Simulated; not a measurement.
# Run report: NbO2, single-point calculation

System: NbO2 (P4₂/mnm, 6 atoms in the cell).
Method: DFT, PBE, plane waves, PAW.

The structure derives from a Materials Project entry.

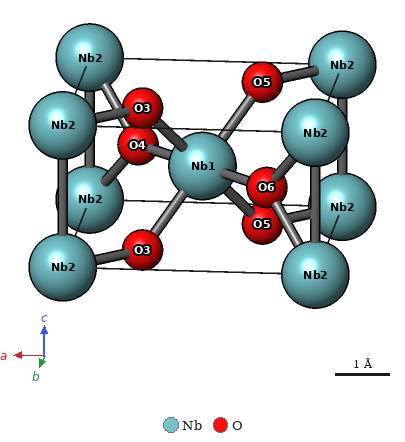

Fig. 1: The structure (ball-and-stick view of the cell of the calculation, seen at an oblique angle; atoms are numbered from 1 in the order of the input). Near neighbours in the crystal (not all of them lie inside the picture): Nb has 2 Nb at 2.77 Å and 6 O at 1.93 to 2.00 Å; O has 3 Nb at 1.93 to 2.00 Å.

The input:
```yaml
crystal:
  lattice:
    - [4.7781697805, 0.0, 0.0]
    - [0.0, 4.7781697805, 0.0]
    - [0.0, 0.0, 2.770490045]
  atoms:
    - { symbol: Nb, position: [0.5, 0.5, 0.5] }
    - { symbol: Nb, position: [0.0, 0.0, 0.0] }
    - { symbol: O, position: [0.714495339, 0.714495339, 0.0] }
    - { symbol: O, position: [0.785504661, 0.214495339, 0.5] }
    - { symbol: O, position: [0.285504661, 0.285504661, 0.0] }
    - { symbol: O, position: [0.214495339, 0.785504661, 0.5] }
basis:
  ecutwfc: 420
kpoints:
  mp_grid: { grid: [8, 8, 12] }
hamiltonian:
  xc: pbe
scf:
  max_iter: 80
output:
  forces: true
  eigenvalues: true
  stress: true
```

Machine: 1 thread of Intel Xeon @ 2.50GHz (Skylake/Cascade Lake), 16 GiB of memory available, shared host.

Run as:
```bash
dft run input.yaml --threads 1 --pin off --max-ram 2560MiB --backend cpu --events-out ev --progress --plain --runs-dir out
```

What the program printed:
```
Error: YAML parse error: `scf.occupations.method` is required: fixed only where the cell keeps a band gap throughout the run, explicit beside scf.occupations.values (under evaluate: without them), else a smearing such as fermi_dirac (scf.occupations.width is optional; its entry in the input reference gives the default)
```

What the run reported:

```csv
quantity,value
outcome,refused by the program
space group (tolerance 0.01 Å),P4₂/mnm (136)
```

What went wrong:

This input holds a deliberate fault: no occupation method (`scf.occupations`). The program refused the input: “YAML parse error: `scf.occupations.method` is required: fixed only where the cell keeps a band gap throughout the run, explicit beside scf.occupations.values (under evaluate: without them), else a smearing such as fermi_dirac (scf.occupations.width is optional; its entry in the input reference gives the default)”

Run time: the run behind this (6 atoms in its input) lasted 0.03 s of wall time on one thread of Intel Xeon Platinum 8259CL (Skylake/Cascade Lake). The machine was shared, so the time is rough. The program was a development build.
